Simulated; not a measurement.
The cell of ZrSe$_{2}$ in space group P-3m1. Origin of the cell: coordinates from a relaxation with DFT PBE+D3(BJ), scalar-relativistic, plane waves, PAW.

```xyz
3
Lattice="3.7361 0.0000 0.0000 -1.8681 3.2356 0.0000 0.0000 0.0000 6.0364" Properties=species:S:1:pos:R:3 pbc="T T T"
Zr    0.0000    0.0000    0.0000
Se    0.0000    2.1571    1.5981
Se    1.8681    1.0785    4.4383
```

Bond valence s = exp((R0 − d)/b), R0 fitted to published crystal structures with b = 0.37 Å, summed over all anions within 5 Å; R0 in Å: Zr4+–Se 2.553.

Calculate the bond-valence sums (anions within 5 Å).

| site | x, y, z | formal valence | bond-valence sum | difference |
| --- | --- | --- | --- | --- |
| Zr1 | 0.000, 0.000, 0.000 | +4 | 4.24 | 0.24 |
| Se1 | 0.333, 0.667, 0.265 | −2 | 2.12 | 0.12 |

The global instability index (root mean square of the differences over all atoms) is 0.17 v.u.: moderate strain, common in real structures. Cells relaxed with PBE tend to have slightly long bonds, which would lower such sums; a cell held at other lengths needn't follow.

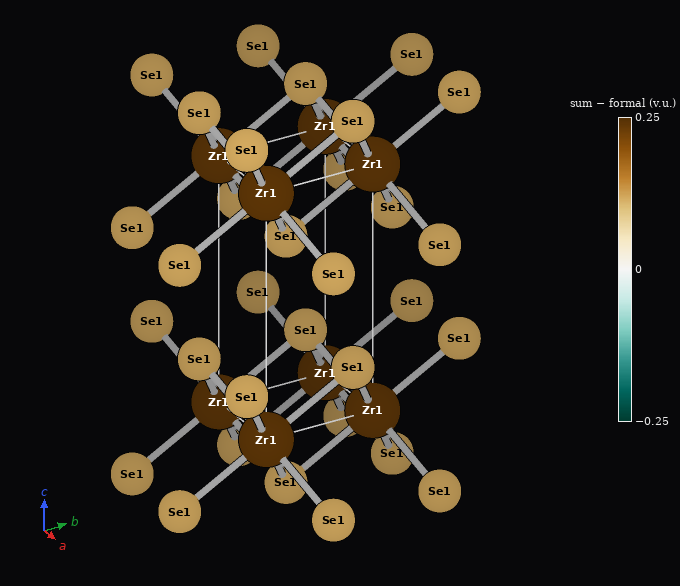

Atoms coloured by sum less the size of the formal valence, view slightly off an axis.

Cost: a run of the PBE+D3(BJ) cell relaxation behind this (3 atoms in its input) took 18 s of wall time on one thread of AMD EPYC 9R45 (Zen 5). The command was `dft run input.yaml --threads 1 --pin off --max-ram 2560MiB --backend cpu --events-out ev --progress --plain --runs-dir out`. The host was shared with other jobs. The program was a development build.
